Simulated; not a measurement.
The calculation's input:

```
crystal:
  lattice:
    - [5.92909833, 0.0, 0.0]
    - [0.0, 3.56361707, 0.0]
    - [0.0, 0.0, 6.99178186]
  atoms:
    - { symbol: Ca, position: [0.24906968, 0.25, 0.88814077] }
    - { symbol: Ca, position: [0.75093032, 0.75, 0.11185923] }
    - { symbol: Ca, position: [0.74906968, 0.25, 0.61185923] }
    - { symbol: Ca, position: [0.25093032, 0.75, 0.38814077] }
    - { symbol: F, position: [0.47858423, 0.25, 0.16573719] }
    - { symbol: F, position: [0.52141577, 0.75, 0.83426281] }
    - { symbol: F, position: [0.97858423, 0.25, 0.33426281] }
    - { symbol: F, position: [0.02141577, 0.75, 0.66573719] }
    - { symbol: F, position: [0.64348926, 0.75, 0.42648095] }
    - { symbol: F, position: [0.35651074, 0.25, 0.57351905] }
    - { symbol: F, position: [0.14348926, 0.75, 0.07351905] }
    - { symbol: F, position: [0.85651074, 0.25, 0.92648095] }
basis:
  ecutwfc: 420
  fft_grid_basis: typed
kpoints:
  mp_grid: { grid: [6, 10, 6] }
hamiltonian:
  xc: pbe
  pseudopotentials: { kind: paw }
scf:
  occupations: { method: gaussian, width: 0.05 }
output:
  forces: true
  stress: true
  eigenvalues: true
  bader: true
  write_density: true
  volumetric_format: npy
  elf: true
```

Run with:

```sh
dft run input.yaml --threads 1 --pin off --max-ram 3072MiB --backend cpu --events-out ev --progress --plain --runs-dir out
```

The picture shows the conventional cell (a = 5.93 Å, b = 3.56 Å, c = 6.99 Å, α = 90.00°, β = 90.00°, γ = 90.00°).

Space group Pnma; the calculation finds a residual pressure of about 3 GPa at this fixed cell. The cell comes from a database of computed structures, not from a measurement.

Level of theory: DFT PBE, scalar-relativistic, plane waves, PAW.

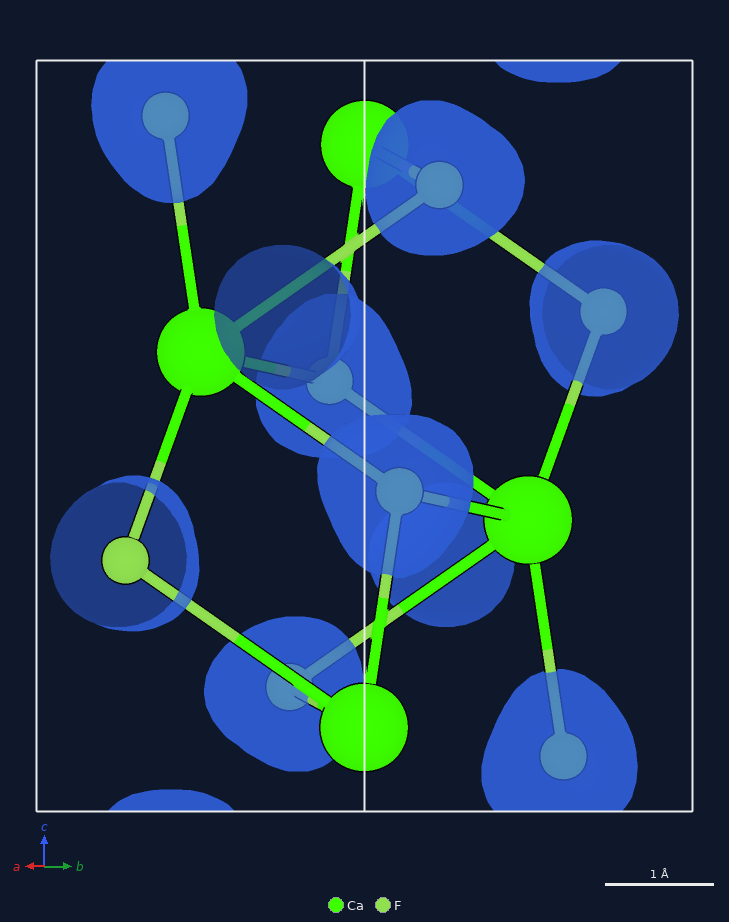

CaF₂. Deformation density (self-consistent density less superposed neutral spherical atoms): blue surfaces at +0.08, none at −0.08 e/Å³, in the conventional cell seen along [110] (the regions close to the nuclei are left out). Cores are masked to 1.0 Å (Ca) and 0.6 Å (F).

Core electrons are frozen (PAW), so the fields are smoothed inside the atomic spheres.

### Where does charge go when the atoms form this crystal?

Ca–F (2.29 Å): Δρ is +0.013 e/Å³ at the midpoint (close to a masked core, so read it with care).
- Ca–Ca (3.54 Å): Δρ is −0.04 e/Å³ at the midpoint.
- Over the whole cell, outside the masked cores, the largest gain lies at the edge of the masked core of F, and the largest loss, 0.05 e/Å³, lies 1.7 Å from a calcium nucleus and 1.8 Å from a fluorine one.
- In all about 0.21 e an atom is rearranged against the free atoms.
- Bader charges: Ca +1.65 and F −0.83 e.

Run time: 85 s on 1 thread of Arm Neoverse V2, with other jobs on the host, peak memory 0.73 GiB.
